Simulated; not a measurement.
# Calculations on MoP$_{4}$

Part 1: Relaxation

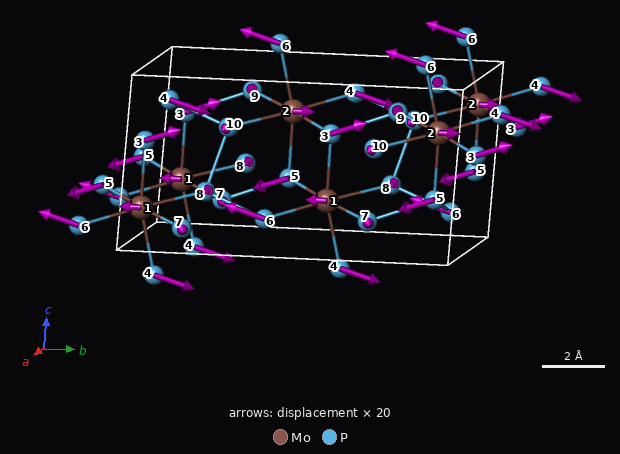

A relaxation of crystalline MoP₄ (set up in C2/c) (coarse preliminary run). The starting structure is drawn; purple arrows show the displacements (the part carried along by the change of the cell is left out), 20 times their true length.

Style: ball-and-stick. Shown: the conventional cell (2 times the calculation's cell), slightly off an axis. Lengths and directions refer to the drawn axes.

The calculation used DFT PBE, scalar-relativistic, plane waves, PAW.

The input:
```yaml
crystal:
  lattice:
    - [2.6565, -5.5695, 0.0]
    - [2.6565, 5.5695, 0.0]
    - [-2.05152, 0.0, 5.44644]
  atoms:
    - { symbol: Mo, position: [0.93759, 0.06241, 0.25] }
    - { symbol: Mo, position: [0.06241, 0.93759, 0.75] }
    - { symbol: P, position: [0.18518, 0.36236, 0.67797] }
    - { symbol: P, position: [0.63764, 0.81482, 0.82203] }
    - { symbol: P, position: [0.81482, 0.63764, 0.32203] }
    - { symbol: P, position: [0.36236, 0.18518, 0.17797] }
    - { symbol: P, position: [0.05273, 0.49503, 0.18996] }
    - { symbol: P, position: [0.50497, 0.94727, 0.31004] }
    - { symbol: P, position: [0.94727, 0.50497, 0.81004] }
    - { symbol: P, position: [0.49503, 0.05273, 0.68996] }
basis:
  ecutwfc: 420
kpoints:
  mp_grid: { grid: [4, 4, 4] }
hamiltonian:
  xc: pbe
scf:
  occupations: { method: gaussian, width: 0.1 }
output:
  forces: true
  stress: true
  eigenvalues: true
relax:
  adjacent_minimum: "off"
  f_tol: 0.05
  max_steps: 80
  cell: { stress_tol: 0.5 }
```

Command:
```bash
dft run input.yaml --threads 2 --pin off --max-ram 5120MiB --backend cpu --events-out ev --progress --plain --runs-dir out
```

**What did the optimiser do to the structure, and how much energy did it gain?**

The largest moves relative to the cell, 0.072 Å, are those of P3, P4, P5 and P6. P3 goes roughly along [1 1 1]. By element the largest moves are P 0.072 Å, Mo 0.037 Å. The volume changes by +1.8 %, with a 5.313 → 5.340 Å (+0.5 %), b 11.139 → 11.207 Å (+0.6 %), c 5.820 → 5.864 Å (+0.8 %), β 110.6° → 110.8°. Some distances before and after: Mo1–P7 2.393 → 2.453 Å, Mo1–P3 2.419 → 2.475 Å, P3–P9 2.299 → 2.247 Å, Mo1–P5 2.356 → 2.398 Å. Bond angles that change, for instance: P3–Mo1–P4 166.2° → 161.6°, P3–Mo1–P5 95.0° → 97.4°, Mo1–P6–Mo2 85.0° → 82.6°. The space group stays C2/c (No. 15). After 3 accepted moves (4 points after the start) the energy has fallen by 0.292 eV per cell of the calculation. The largest force component goes from 1 to 0.025 eV/Å. The pressure goes from 3.64 to 0.10 GPa. The SCF was repeated once at an unchanged geometry on a basis and grid sized afresh for the cell, which shifted the energy by 0.6 meV per cell of the calculation at most. Cost: 27 s on 2 threads of Arm Neoverse V2, with other jobs on the host, peak memory 0.53 GiB.

Part 2: Relaxation

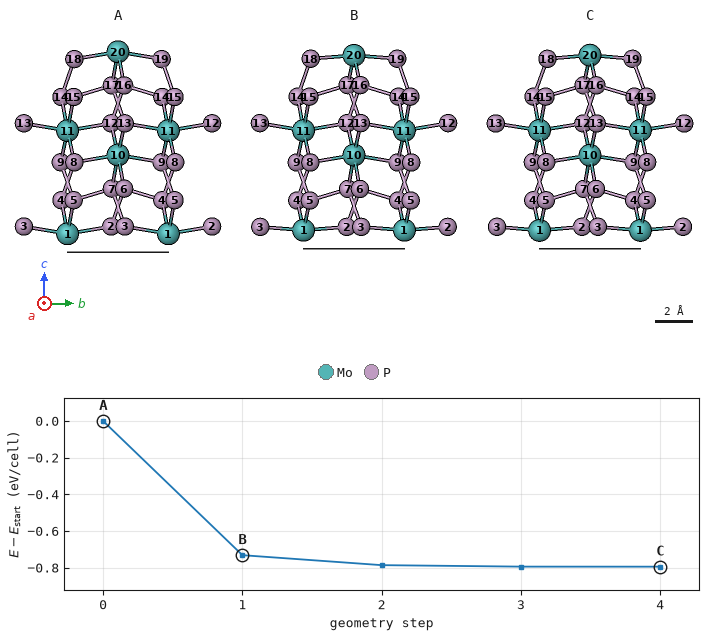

Frames of a relaxation of a slab of composition MoP4 (cut from the C2/c phase), marked on the history of the run. The picture is a ball-and-stick view of the cell of the calculation, outlined in the plane, without the vacuum (origin shifted), seen along the a axis.

Case: (0 1 0) slab, atoms relaxed. The slab is the (0 1 0) face of MoP4.

Method: DFT PBE, scalar-relativistic, plane waves, PAW. Set-up: plane-wave cutoff 420 eV; k-point mesh 7 × 7 × 1; occupations gaussian; smearing width 0.1 eV; no spin polarisation; dipole correction; atoms relaxed in a fixed cell; force threshold 0.02 eV/Å; at most 60 steps.

Q: What happens along the run?

A: The largest moves relative to the layer's centre, 0.18 Å, are those of Mo1 and Mo20. Mo20 goes along the normal (−c). By element the largest moves are Mo 0.18 Å, P 0.06 Å. The cell stays as it was. Among the contacts that change: Mo1–P4 2.456 → 2.296 Å, Mo1–P2 2.477 → 2.396 Å, P16–P17 2.230 → 2.304 Å, P18–P19 2.213 → 2.251 Å. Bond angles that change, for instance: P2–Mo1–P3 161.5° → 170.5°, P4–Mo1–P5 83.8° → 88.9°, P18–P19–Mo20 123.0° → 126.7°. The energy falls by 0.794 eV per cell of the calculation in 4 geometry steps. The largest force component goes from 3.1 to 0.0078 eV/Å. Energy changes below include the shifts from bases selected anew. From step 0 to 1: Mo atoms move most (0.19 Å), energy −0.731 eV per cell of the calculation. From step 1 to 4: P atoms move most (0.04 Å), energy −62.7 meV per cell of the calculation.

```csv
step,"E − E(0), meV/atom","largest force component, eV/Å"
0,0.00,3.0920
1,-36.56,0.5044
2,-39.28,0.1369
3,-39.69,0.0269
4,-39.70,0.0078
```

Part 3: A change

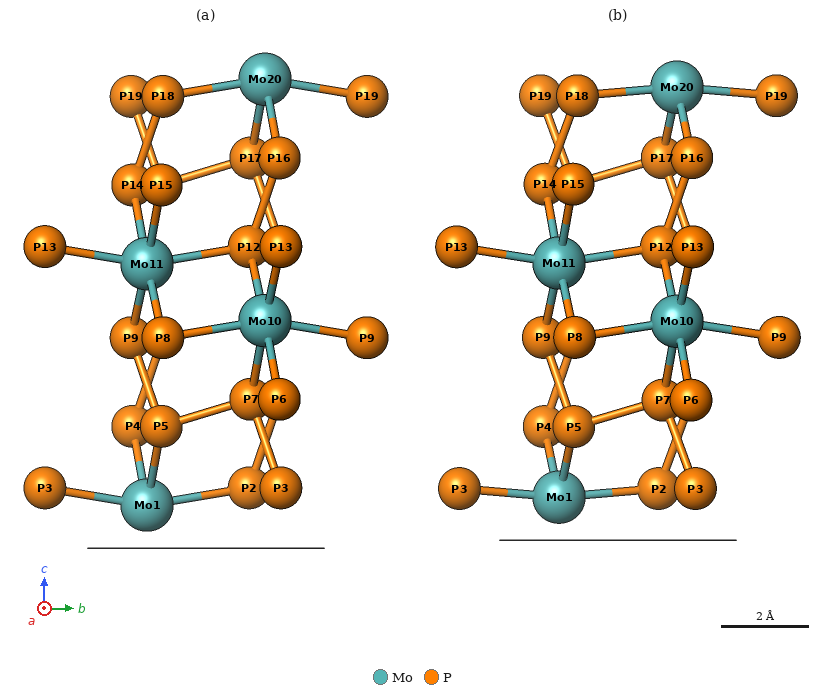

Left: a (0 1 0) slab of MoP4 as cut from the relaxed bulk. Right: the same structure after one change, at the same scale. Style: ball-and-stick. Shown: the cell of the calculation, outlined in the plane, without the vacuum, along the a axis.

Computed with DFT PBE, scalar-relativistic, plane waves, PAW. (plane-wave cutoff 420 eV; occupations gaussian; smearing width 0.1 eV; no spin polarisation) The k-mesh is chosen for each cell (7×7×6, 7×7×1).

The atoms of the slab are relaxed at the bulk's in-plane cell.

### What does the change do?

The surface energy (mean of the two faces) falls from 2.16 to 1.94 J/m². The top spacing, between the Mo and P2 planes, goes from 0.40 to 0.20 Å (−49.9 %), the bottom one (Mo to P2) from 0.40 to 0.20 Å (−49.9 %). The cell stays as it was. The largest moves relative to the layer's centre, 0.18 Å, are those of Mo1 and Mo20. Mo20 goes along the normal (−c). By element the largest moves are Mo 0.18 Å, P 0.06 Å. Some distances before and after: Mo–P 2.456 → 2.296 to 2.459 Å, Mo–P 2.477 → 2.396 to 2.477 Å, P–P 2.227 → 2.222 to 2.304 Å, P–P 2.213 → 2.224 to 2.251 Å.
